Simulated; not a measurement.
Phonon calculation, with input and output: Ti

Ti (Im-3m, 1 atom in the cell), computed with DFT PBE, scalar-relativistic, plane waves, PAW, no spin polarisation.

The structure derives from an entry of the Crystallography Open Database. It belongs to a series of runs on one base structure; here: phonons at volume × 1.02. Figures and captions count atoms from 1; the log counts them from 0 in places.

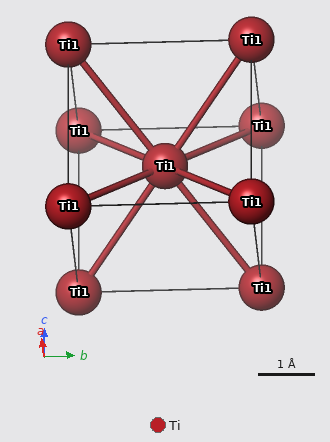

The structure (ball-and-stick view of the cell 2 times as large as that of the calculation, set on its symmetry axes, seen at an oblique angle; atoms are numbered from 1 in the order of the input).

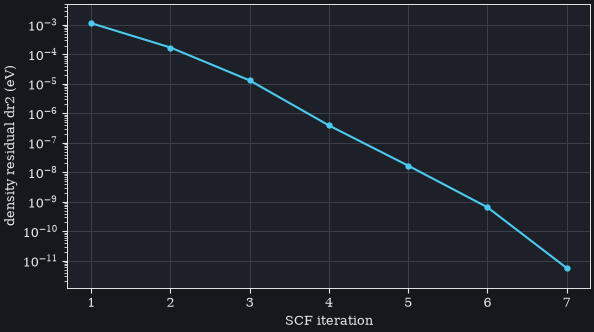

Convergence of the self-consistent field: density residual dr2 against the SCF iteration. The residual falls at every step.

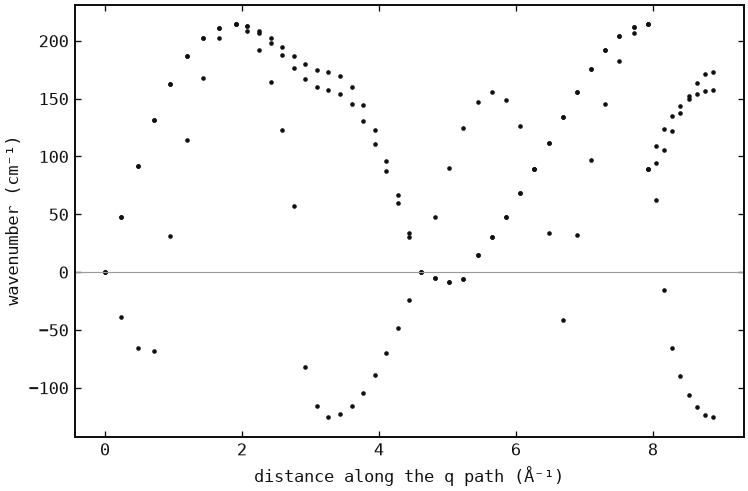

Phonon frequencies along the path of the input (imaginary ones negative). The highest is 214 cm⁻¹; the lowest is 125i cm⁻¹, so the structure is dynamically unstable.

These pictures come from the run below.

### The input
```yaml
crystal:
  lattice:
    - [-1.6435433087, 1.6435433087, 1.6435433087]
    - [1.6435433087, -1.6435433087, 1.6435433087]
    - [1.6435433087, 1.6435433087, -1.6435433087]
  atoms:
    - { symbol: Ti, position: [0.0, 0.0, 0.0] }
basis:
  ecutwfc: 420
kpoints:
  mp_grid: { grid: [20, 20, 20] }
hamiltonian:
  xc: pbe
scf:
  occupations: { method: fermi_dirac, width: 0.15 }
output:
  eigenvalues: true
phonons:
  method: dfpt
  eigenvectors: true
  qmesh: [2, 2, 2]
  temperatures: { t_max: 1000, t_step: 100 }
  qpath:
    path:
      - [[0.0, 0.0, 0.0], [0.5, -0.5, 0.5], [0.0, 0.0, 0.5], [0.0, 0.0, 0.0], [0.25, 0.25, 0.25], [0.5, -0.5, 0.5]]
      - [[0.25, 0.25, 0.25], [0.0, 0.0, 0.5]]
    npoints: 8
```

Command:
```bash
dft run input.yaml --threads 1 --pin off --max-ram 3072MiB --backend cpu --events-out ev --progress --plain --runs-dir out
```

### The program's output
```
Engine: dft, x86_64-unknown-linux-gnu
Pseudopotentials: kind: paw
Pseudopotential: Ti, paw, valence charge 12, recommended cutoff 420 eV (normal), Ti.paw
Functional definition: PBE
  parameter kappa = 0.804
  parameter beta = 0.06672455060314922
  exchange = pbe_x(kappa = kappa, mu = beta*pi^2/3)
  correlation = pbe_c(beta = beta)
Crystal: 1 atoms, lattice volume = 17.758 Å³
Basis set: ecut = 420 eV, 369 PW (Γ), exchange–correlation on 40×40×40 points (8 copies of the dense FFT grid, shifted against one another)
Bands: 10, of which v1, the nominal top of the filled ones, is band 6 counted from 1 (5 counted from 0)
Symmetry: 48 space group operations
k-points: 256 of 8000
Non-local potential: Ti, projectors of the file, l = 0: 3, l = 1: 2, l = 2: 3, l = 3: 1
PAW form: soft (Blöchl's): semilocal exchange-correlation on the pseudo side does not see the compensation charge
PAW one-centre angular grid: Ti, 590 points (default); XC on 64 Gauss nodes
Initial density: superposition of atomic densities (neutral atoms: chi_scale 0, normalization atom), corrected by the library's trained network
Initial wavefunctions: pseudopotential atomic-orbital guess
Functional: x = pbe(κ = 0.804, μ = 0.2195149727645171), c = pbe(β = 0.06672455060314922)
SCF iter   1: F=—  HF=-2499.639374 eV  |F-HF|=—  |Δ(HF+E_count)|=         —  Δρ=2.53e-3  dr2=1.14e-3  ethr=1.77e-3  ⟨swp⟩=4.4  Hψ=13398  notcnv=0
preconditioner: auto → none  [metal: Δε(μ)=0.002 eV  Ē_g=4.023 eV  σ=0.150 eV  W_gap=0.00  n_scr=0 (ndim 8)  ℏωp=17.6 eV  f_vac=0.000  D(μ)=2.38/eV (n_scr^D=42)]
SCF iter   2: F=—  HF=-2499.639042 eV  |F-HF|=—  |Δ(HF+E_count)|=   3.32e-4  Δρ=1.29e-3  dr2=1.71e-4  ethr=9.53e-6  ⟨swp⟩=2.0  Hψ=5968  notcnv=0
SCF iter   3: F=—  HF=-2499.639006 eV  |F-HF|=—  |Δ(HF+E_count)|=   3.57e-5  Δρ=4.92e-4  dr2=1.31e-5  ethr=1.42e-6  ⟨swp⟩=2.8  Hψ=4443  notcnv=0
SCF iter   4: F=—  HF=-2499.639024 eV  |F-HF|=—  |Δ(HF+E_count)|=   1.77e-5  Δρ=6.71e-5  dr2=3.90e-7  ethr=1.09e-7  ⟨swp⟩=2.7  Hψ=3997  notcnv=0
SCF iter   5: F=—  HF=-2499.639026 eV  |F-HF|=—  |Δ(HF+E_count)|=   1.80e-6  Δρ=9.19e-6  dr2=1.69e-8  ethr=3.25e-9  ⟨swp⟩=2.1  Hψ=3365  notcnv=0
SCF iter   6: F=—  HF=-2499.639026 eV  |F-HF|=—  |Δ(HF+E_count)|=   3.92e-9  Δρ=1.77e-6  dr2=6.56e-10  ethr=1.41e-10  ⟨swp⟩=2.3  Hψ=3477  notcnv=0
SCF iter   7: F=-2499.639026 eV  HF=-2499.639026 eV  |F-HF|=3.64e-12  |Δ(HF+E_count)|=  1.66e-10  Δρ=1.71e-7  dr2=5.73e-12  ethr=1.00e-12  ⟨swp⟩=3.5  Hψ=10795  notcnv=0
SCF 1 converged in 7 iterations: F = -2499.639026 eV  dr2 = 5.73e-12
  greatest PAW one-centre occupation: 0.999 electrons in one spin orbital (limit 2), on the Ti atom at site 0 (counted from 0), in its partial waves of l = 0
NSCF: frozen V_eff on 256 k-points
NSCF: frozen V_eff on 641 k-points
DFPT response loops at q = (0, 0, 0) (fractional): preconditioner auto → Kerker (q_TF=auto, 2.556 Å⁻¹) (partly filled bands, converged f_vac=0.000); β = 1.00, the filter's whole step (`scf.mixing.beta` (0.50) is not read by the response loops under this deck's `scf.mixing.preconditioner`; to damp them name `kerker` or `kerker_dos`, under which they read `scf.mixing.beta`, and type it under 1.00, their step now; both keys bind the ground state too); Broyden in place of MSR1
NSCF: frozen V_eff on 4224 k-points
DFPT response loops at q = (0, 0, -0.5) (fractional): mixed as the last ones told, above
NSCF: frozen V_eff on 1282 k-points
DFPT response loops at q = (-0.5, -0.5, -0.5) (fractional): mixed as the last ones told, above
SCF converged after 7 iterations
Free energy (F): -2499.639026 eV
Harris-Foulkes:  -2499.639026 eV  (|F-HF|=3.64e-12)
Internal energy: -2499.467041 eV  (E = F + TS)
E sigma→0 (E₀):  -2499.553033 eV
Entropy (-TS):   -0.171985 eV (-171.985 meV/atom)
Fermi energy:    12.792277 eV
--- Per-component energies (eV) ---
  E_band       = -160.984145
  E_kinetic    = 272.122409
  E_local      = -825.612096  (includes V_loc(G=0)·N_el)
  E_nonlocal   = 8.399594
  E_hartree    = 338.381408
  E_xc         = -97.216335
  E_vxc        = -121.600731  (∫ρ·V_xc dr)
  E_paw        = -1047.697630  (= ΣΔE_a)
  E_vpaw       = -171.056348  (= ΣTr[D̂ρ^β])
  E_aug_tail   = 0.000125  (compensation charges beyond the density's cutoff)
  E_ewald      = -1147.844516
  E_smearing   = -0.171985  (= −TS)
  E_closure    = 0.000000  (closes the sum)
  Σ components = -2499.639026   (vs F -2499.639026, Δ=0.00e0)
--- Band table (eV; the first three rows and the last of 256) ---
  k-point 0: bands = ["-43.7405", "-19.6361", "-19.6361", "-19.6361", "6.9011", "13.7613", "13.7613", "13.7613", "15.4764", "15.4764"]
  k-point 1: bands = ["-43.7376", "-19.6521", "-19.6410", "-19.6362", "6.9851", "13.7231", "13.7515", "13.8220", "15.4308", "15.4786"]
  k-point 2: bands = ["-43.7291", "-19.6984", "-19.6554", "-19.6364", "7.2326", "13.6139", "13.7102", "14.0011", "15.3202", "15.4866"]
  k-point 255: bands = ["-43.5343", "-20.0694", "-20.0694", "-20.0694", "10.7541", "10.7541", "16.6116", "16.6116", "16.6116", "20.9749"]
--- Phonons (Γ-DFPT): 1 representative perturbation + reference (Σ response iterations 3) ---
  ASR residual: 7.402e-4 → 0.000e0 eV/Å²; symmetrization residual: 1.516e-12 eV/Å²
  ASR residual per site (eV/Å²): 7.40e-4
  Γ frequencies (cm⁻¹): 0.00 0.00 0.00
--- Phonons (arbitrary-q DFPT): 3 irreducible q on the 2×2×2 mesh ---
  q = [0.0000, 0.0000, 0.0000] (star 1, of the zone-centre solve; hermiticity 3.41e-10, symmetrization 2.05e-9): -0.00 -0.00 -0.00
  q = [0.0000, 0.0000, -0.5000] (star 6, 2 solved perturbations in 3278 linear systems a pass and spin channel, the states on 2112 of 8000 k-point pairs; hermiticity 7.30e-8, symmetrization 3.58e-8): -125.40 157.16 173.32
  q = [-0.5000, -0.5000, -0.5000] (star 1, 1 solved perturbation on 641 of 8000 k-point pairs; hermiticity 1.45e-7, symmetrization 7.23e-8): 214.43 214.43 214.43
  sum rule: each row above includes the acoustic sum rule's correction from the zone centre's row sums; it moved no ω² by more than (2.05 cm⁻¹)²
  mesh force constants: q→R imaginary residual 0.00e0; ASR residual 7.402e-4 → 0.000e0 eV/Å²; symmetrization residual 2.887e-15 eV/Å²
  interpolated dispersion: 50 rows × 3 modes
  density of states and harmonic sums: on the 26×26×26 q-mesh, interpolated from the force constants of a 2×2×2 supercell (no non-analytic term)
  largest difference from the sums on the solved wave vectors: F 9.51e-2 eV, S 1.29e-4 and C_V 3.93e-5 eV/K
  zero-point energy: 0.020367 eV/cell   skipped modes (ω ≤ 0): 360, of them read as no rigid motion or as one in doubt: 357 (7.256e-1 modes/cell left out, lowest -125.40 cm⁻¹)   left out of the sums: 2.42e-1 of the cell's modes: C_V's classical limit lies that fraction below 3 k_B per atom; for a crystal, a wire or a layer, F and S can be off by more, and a phonons.interpolated_qmesh denser along its periods is the remedy for the sampling
```

### File phthermo.tsv
```
# format = dft-phthermo/1
# interpolated_qmesh = 26 26 26
# force_constants_supercell = 2 2 2
# non_analytic_term = not included (the non-analytic LO-TO correction is not applied to the interpolated dynamical matrix; polar crystals: no LO-TO splitting at GAMMA, and LO and other optical branches, acoustic branches and sound speeds, and with them the density of states and the thermodynamics, can be off between the wave vectors that the force constants were sampled on, most near GAMMA; a larger extent of the force constants narrows that region and is not shown to mend the acoustic slopes)
# zero_point_energy_ev = 2.0366515733e-2
# n_skipped_modes = 360
# share_of_modes_left_out = 2.4193976635e-1
# vibrations_at_or_below_zero_n_entries = 357
# vibrations_at_or_below_zero_modes_per_cell = 7.2564861174e-1
# vibrations_at_or_below_zero_lowest_omega_inv_cm = -125.405
# rigid_motions_known_by = geometry
# t_k	f_vib_ev	s_ev_per_k	c_v_ev_per_k
0.0000	2.0366515733e-2	0.0000000000e0	0.0000000000e0
100.0000	1.6862564781e-2	9.7003352372e-5	1.3715054453e-4
200.0000	1.1708336498e-3	2.0865272269e-4	1.7826404124e-4
300.0000	-2.3635988713e-2	2.8310099854e-4	1.8780227429e-4
400.0000	-5.4797335803e-2	3.3767964308e-4	1.9131544268e-4
500.0000	-9.0786379090e-2	3.8056880949e-4	1.9297379004e-4
600.0000	-1.3065899926e-1	4.1583994181e-4	1.9388334892e-4
700.0000	-1.7377731713e-1	4.4577184536e-4	1.9443478423e-4
800.0000	-2.1968242191e-1	4.7176002492e-4	1.9479390193e-4
900.0000	-2.6802863749e-1	4.9471853996e-4	1.9504066654e-4
1000.0000	-3.1854634537e-1	5.1527776314e-4	1.9521745333e-4
```

### Key numbers

```csv
quantity,value
outcome,converged
space group (tolerance 0.01 Å),Im-3m (229)
electrons treated,12
free energy,−2499.6390 eV
Fermi energy,12.792 eV
gap on the k-point mesh,none (metallic)
hardware,"1 thread of Intel Xeon @ 2.50GHz (Skylake/Cascade Lake), 64 GiB of memory available, shared host"
wall time,79 s
peak memory,1.3 GiB
```

### Notes

Results are sensitive to the k-point mesh.
